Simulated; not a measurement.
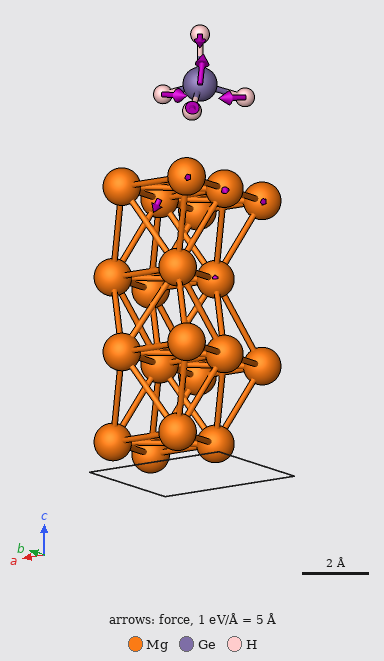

Starting geometry of a slab of composition Mg16GeH4 (cut from the P6_3/mmc phase) with the computed forces as purple arrows. A ball-and-stick model of the cell of the calculation, outlined in the plane, without the vacuum (origin shifted), seen from a free direction.

Case: 1 GeH4 a cell, upright, over a bridge Mg-Mg site. The slab is the (0 0 1) face of Mg with GeH4 on it. 8 atoms are held fixed.

These are results of DFT PBE+D3(BJ), scalar-relativistic, plane waves, PAW, not measurements. Settings: plane-wave cutoff 420 eV; k-point mesh 4 × 4 × 1; occupations gaussian; smearing width 0.1 eV; no spin polarisation; dipole correction; atoms relaxed in a fixed cell; force threshold 0.04 eV/Å; at most 100 steps.

**What follows when this structure is relaxed?**

It isn't relaxed: the largest force vector, on the Ge atom, is 0.22 eV/Å. The final displacements have little in common with the starting forces (cosine between the two patterns 0.15). The largest move is that of an H atom, 1.26 Å at 60° to the normal (+c side). Largest moves by element: H 1.26 Å, Ge 0.62 Å, Mg 0.01 Å. The cell stays as it was. Some distances before and after: Ge–H 1.550 → 1.538 Å, Mg–Mg 3.149 → 3.156 Å, Mg–Mg 3.129 → 3.133 Å. After 18 geometry steps the energy has fallen by 56.8 meV per cell of the calculation. The largest force component left free by the constraints goes from 0.2 to 0.0052 eV/Å. The forces were under the threshold at step 3 (counted from 0), but the run went on from there.

Limits of the set-up: the periodic images lie only 6.3 Å apart, so the values are limited by the cell's size.

The PBE+D3(BJ) relaxation behind this (21 atoms in its input) needed 5 min of wall time on 4 threads of Intel Xeon 6975P-C (Granite Rapids), with a peak memory of 2.6 GiB. Launch command: `dft run input.yaml --threads 4 --pin off --max-ram 12288MiB --backend cpu --events-out ev --progress --plain --runs-dir out`. The host was shared, and the program was a development build.
